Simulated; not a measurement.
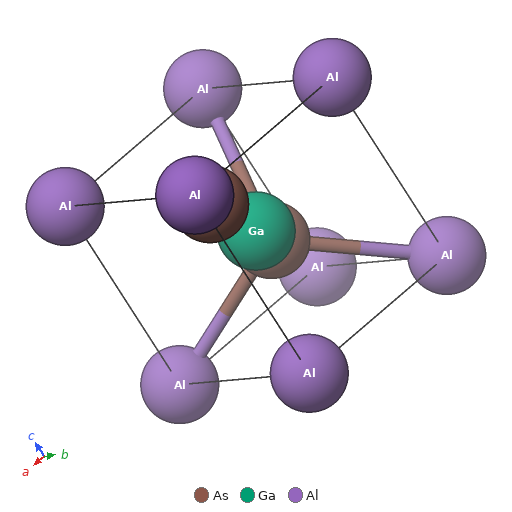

System: AlGaAs₂, space group R3m (No. 160). The picture shows the cell.

Structure:
```xyz
4
Lattice="2.0057 1.1580 6.5459 -2.0057 1.1580 6.5459 0.0000 -2.3159 6.5459" Properties=species:S:1:pos:R:3 pbc="T T T"
As    0.0000    0.0000    7.3588
As    0.0000    0.0000   17.1860
Ga    0.0000    0.0000    9.8163
Al    0.0000    0.0000    0.0047
```

Method: Born effective charges by linear response at the zone centre, in units of the proton charge, Cartesian axes of the given cell; plane-wave DFT, no spin polarisation. Level: PBEsol.

```csv
setting,value
k mesh,8×8×8
occupations,fixed
potentials,built-in PAW
wave cutoff,420 eV
density cutoff,1680 eV
program settings,"xc grid level 2, xc grid task field_response"
```

Predict the mean Born effective charge of each atom. The cases: As 1; As 2; Ga; Al.

The largest in size is that of Ga, 2.19 e, and the charges add up to 0.00 e. The diagonal components of each atom differ by at most 0.15 e.

```json
{"atom": "As 1", "mean Born effective charge (e)": "-2.16", "Born charge xx (e)": "-2.108", "Born charge zz (e)": "-2.251"}
{"atom": "As 2", "mean Born effective charge (e)": "-2.13", "Born charge xx (e)": "-2.150", "Born charge zz (e)": "-2.086"}
{"atom": "Ga", "mean Born effective charge (e)": "2.19", "Born charge xx (e)": "2.209", "Born charge zz (e)": "2.141"}
{"atom": "Al", "mean Born effective charge (e)": "2.10", "Born charge xx (e)": "2.049", "Born charge zz (e)": "2.196"}
```

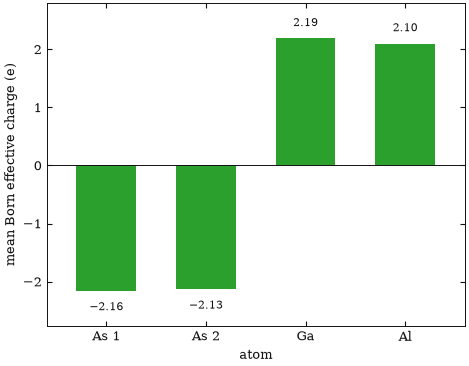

The run behind this (4 atoms in its input) took 84 s on 2 threads of Intel Xeon 6975P-C (Granite Rapids), with a peak memory of 1.9 GiB. Command: `dft run input.yaml --threads 2 --pin off --max-ram 5632MiB --backend cpu --events-out ev --progress --plain --runs-dir out`. The host was shared, and the program was a development build.
